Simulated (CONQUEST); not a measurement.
**OsSi: 7 runs along one coordinate**

System: OsSi (2 atoms in the cell).
Method: Kohn-Sham DFT of a periodic cell, LDA-VWN, PseudoDojo NC LDA, no spin polarisation (CONQUEST 1.3).

The 7 runs differ only in the geometry, by an even scaling of the cell at fixed fractional positions. The structure derives from a Materials Project entry.

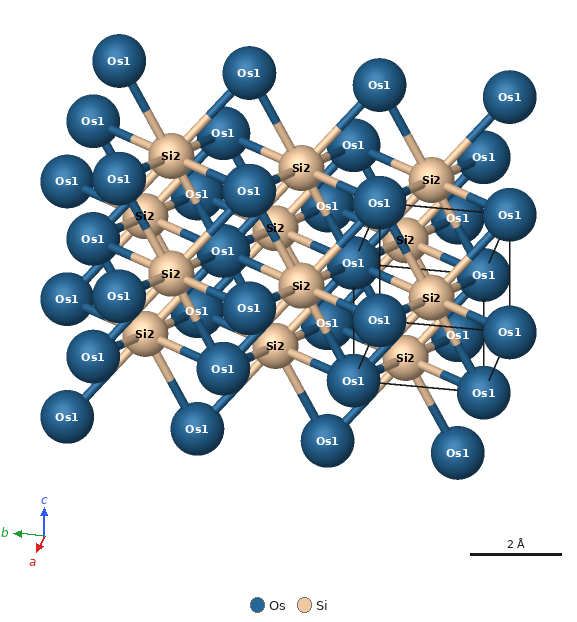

Figure 1. The structure of run 4 (ball-and-stick view of the cell of the calculation, repeated 2 × 3 × 2, seen at an oblique angle; atoms are numbered from 1 in the order of the input).

## Input of run 4
```
IO.Title SiOs
IO.Coordinates coords.dat
IO.FractionalAtomicCoords F
IO.Iprint 2
IO.Iprint_init 1
General.NumberOfSpecies 2
General.PseudopotentialType hamann
General.FunctionalType -1007
General.DifferentFunctional T
AtomMove.TypeOfRun static
AtomMove.FullStress T
Grid.PointsAlongX 24
Grid.PointsAlongY 24
Grid.PointsAlongZ 24
DM.SolutionMethod diagon
Diag.MPMesh T
Diag.GammaCentred T
Diag.MPMeshX 8
Diag.MPMeshY 8
Diag.MPMeshZ 8
Diag.kT 0.00099223
minE.SCTolerance 1e-6
SC.MaxIters 100
IO.AtomChargeOutput T
%block ChemicalSpeciesLabel
1 190.200 Os
2 28.090 Si
%endblock
```

Command:
```bash
Conquest
```

Lattice vectors (Å) and fractional positions of run 4:
```
   2.937789    0.000000    0.000000
   0.000000    2.937789    0.000000
   0.000000    0.000000    2.937789
Os  0.000000  0.000000  0.000000
Si  0.500000  0.500000  0.500000
```

Run 5 has the same physical settings and fractional positions; its lattice vectors (Å) are:
```
   2.957245    0.000000    0.000000
   0.000000    2.957245    0.000000
   0.000000    0.000000    2.957245
```

## Results, with one run withheld

```csv
run,volume per atom (Å³),"free energy per atom, from the lowest run given (meV)",pressure (GPa)
1,11.917,60.26,23.69
2,12.170,29.02,16.74
3,12.424,8.54,9.12
4,12.677,0.00,1.85
5,12.931,?,?
6,13.185,12.21,−9.05
7,13.438,30.75,−13.74
```

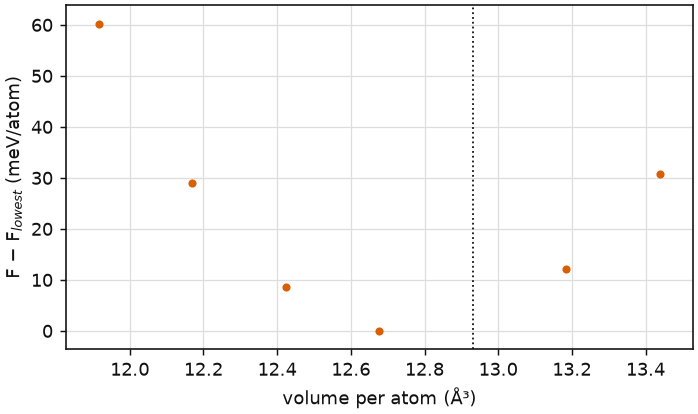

Figure 2. Free energy per atom of the runs given; the dotted line marks run 5.

Fit the runs given and predict run 5.

A cubic polynomial in V^(−2/3) (the Birch–Murnaghan form), fitted to the 6 runs given, misses them by at most 0.40 meV per atom. With x = V^(−2/3) − 0.18452 Å⁻², it reads F = 1.2423 + 2425.1 x + 8.2465e+05 x² − 9.6049e+05 x³ (meV per atom). At run 5 it gives 1.43 meV per atom, and the run itself gives 1.86. The slope of the fit gives a pressure −dF/dV of −3.83 GPa there, and the run prints −3.97 GPa. The two needn't agree exactly: the fit is approximate, and the printed stress carries an error of its own. The fit has its minimum at 12.768 Å³ per atom, where V d²F/dV² gives 310 GPa: the bulk modulus at this level, since symmetry fixes the shape and the positions.

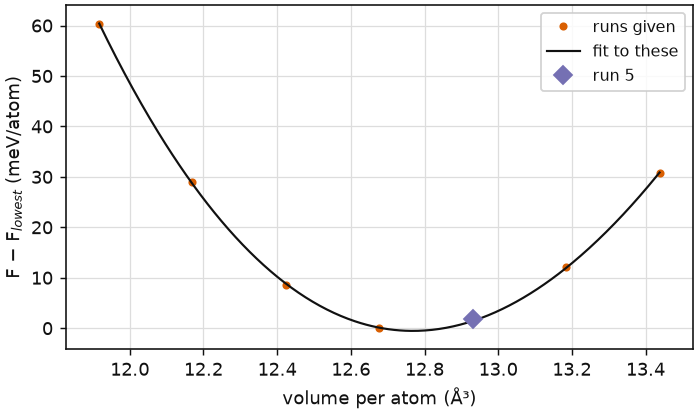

Figure 3. The fit and the withheld run.

## Some lines of the output (run 5)
```
[...]
          DFT Total Energy                 :      -105.541719212365223 Ha
          Free Energy (E-TS)               :      -105.542289070802440 Ha
          DFT Total Energy                 :      -105.541388492196248 Ha
          Free Energy (E-TS)               :      -105.542023640237034 Ha
          DFT Total Energy                 :      -105.541985500428993 Ha
          Free Energy (E-TS)               :      -105.542021479085761 Ha
          DFT Total Energy                 :      -105.541984937016025 Ha
          Free Energy (E-TS)               :      -105.542021707020439 Ha
          DFT Total Energy                 :      -105.541985593612168 Ha
          Free Energy (E-TS)               :      -105.542021891841387 Ha
          DFT Total Energy                 :      -105.541985770755218 Ha
      | Free Energy as E-TS      =      -105.542021891841387 Ha
      |* DFT total energy        =      -105.541985770755218 Ha
    force: Average pressure:     -3.96569422 GPa
```

Notes: Also noted for this run: read_and_write: Functional in input file differs to pseudopotential but proceeding: -1007 -1012. Points of doubt noted for this run: small atomic basis. Spin–orbit coupling is left out, which matters for Os. With a small basis of atomic orbitals these values can differ much from converged plane-wave results.

Time and hardware: 7 timed runs behind this (LDA-VWN equation of state) needed 22 to 26 s of wall time each (median 23 s), on one thread of Intel Xeon 6975P-C (Granite Rapids). The hosts were shared with other jobs, which can slow a run.
